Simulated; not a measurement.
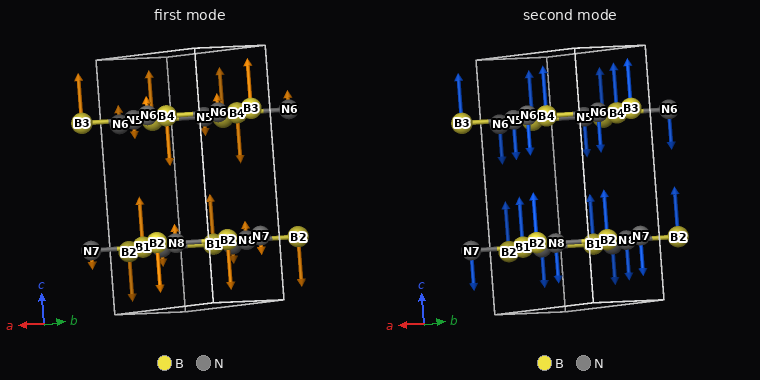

The system is BN (P6_3/mmc, No. 194; 8 atoms in the cell); the picture shows the reference structure; its two panels give the patterns of the first and the second mode as arrows. 
- The energy is mapped over two normal modes frozen in (zone-centre modes of the 8-atom cell of this scan, which folds in the wave vector (0, 1/2, 0) of the primitive cell).
- Coordinates scanned: (1) amplitude of mode 11 (611 cm⁻¹), largest displacement; (2) amplitude of mode 13 (754 cm⁻¹), largest displacement.
- Nothing is relaxed (the cell and all other modes fixed).
- Grid: 11 × 11 points; 36 points were computed and 85 follow by symmetry.
- Points are written as (first, second).
- Energies are in eV per cell, from the lowest grid point.
- The calculation used DFT PBEsol, scalar-relativistic, plane waves, PAW. Settings: cutoff 520 eV, k-mesh 10×6×4 in the order of the run's cell vectors, gaussian smearing 0.05 eV, no spin polarisation.

Its coordinates:

```yaml
crystal:
  lattice:
    - [2.50378, 0.00000, 0.00000]
    - [0.00000, 4.33667, 0.00000]
    - [0.00000, 0.00000, 7.03410]
  atoms:
    - { symbol: B, position: [0.00000, 0.33333, 0.25000] }
    - { symbol: B, position: [0.50000, 0.83333, 0.25000] }
    - { symbol: B, position: [0.50000, 0.16667, 0.75000] }
    - { symbol: B, position: [0.00000, 0.66667, 0.75000] }
    - { symbol: N, position: [0.00000, 0.33333, 0.75000] }
    - { symbol: N, position: [0.50000, 0.83333, 0.75000] }
    - { symbol: N, position: [0.50000, 0.16667, 0.25000] }
    - { symbol: N, position: [0.00000, 0.66667, 0.25000] }
```

Range: amplitude of mode 11 (611 cm⁻¹), largest displacement from −0.137 to 0.137 Å; amplitude of mode 13 (754 cm⁻¹), largest displacement from −0.087 to 0.087 Å.

Question: What landscape does the calculation give?

Answer: The lowest grid point is at (0.000 Å, 0.000 Å). It is the only kind of minimum in the scanned range. The highest grid point, (−0.137 Å, −0.087 Å), lies 1.23 eV above the lowest. The gap on the k-mesh is 4.3 eV at the lowest point and runs from 2.7 to 4.3 eV over the map.

```csv
"second ↓, first →",−0.137,−0.110,−0.082,−0.055,−0.027,0.000,0.027,0.055,0.082,0.110,0.137
0.087,1.23,1.01,0.83,0.71,0.63,0.61,0.63,0.71,0.83,1.01,1.23
0.070,1.01,0.78,0.61,0.49,0.41,0.39,0.41,0.49,0.61,0.78,1.01
0.052,0.83,0.61,0.44,0.32,0.24,0.22,0.24,0.32,0.44,0.61,0.83
0.035,0.71,0.49,0.32,0.19,0.12,0.10,0.12,0.19,0.32,0.49,0.71
0.017,0.63,0.41,0.24,0.12,0.05,0.02,0.05,0.12,0.24,0.41,0.63
0.000,0.61,0.39,0.22,0.10,0.02,0.00,0.02,0.10,0.22,0.39,0.61
−0.017,0.63,0.41,0.24,0.12,0.05,0.02,0.05,0.12,0.24,0.41,0.63
−0.035,0.71,0.49,0.32,0.19,0.12,0.10,0.12,0.19,0.32,0.49,0.71
−0.052,0.83,0.61,0.44,0.32,0.24,0.22,0.24,0.32,0.44,0.61,0.83
−0.070,1.01,0.78,0.61,0.49,0.41,0.39,0.41,0.49,0.61,0.78,1.01
−0.087,1.23,1.01,0.83,0.71,0.63,0.61,0.63,0.71,0.83,1.01,1.23
```

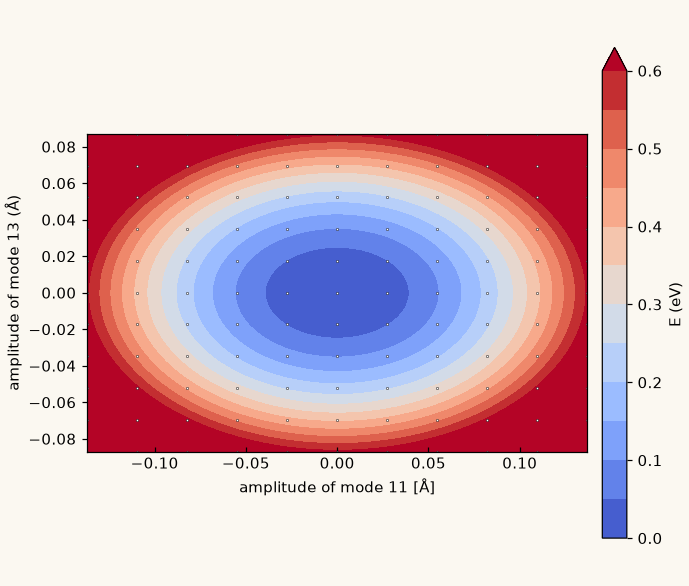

In the figure: filled contours, dots at the grid points, one colour for all values above the top of the scale. Between grid points the surface is interpolated.

Each point was launched as `dft run input.yaml --threads 2 --pin off --max-ram 4096MiB --backend cpu --events-out ev --progress --plain --runs-dir out`. The whole map (36 points run) took 9.2 min on 2 threads of Arm Neoverse N1, with other jobs on the host.

PAW datasets: the set soft_1.
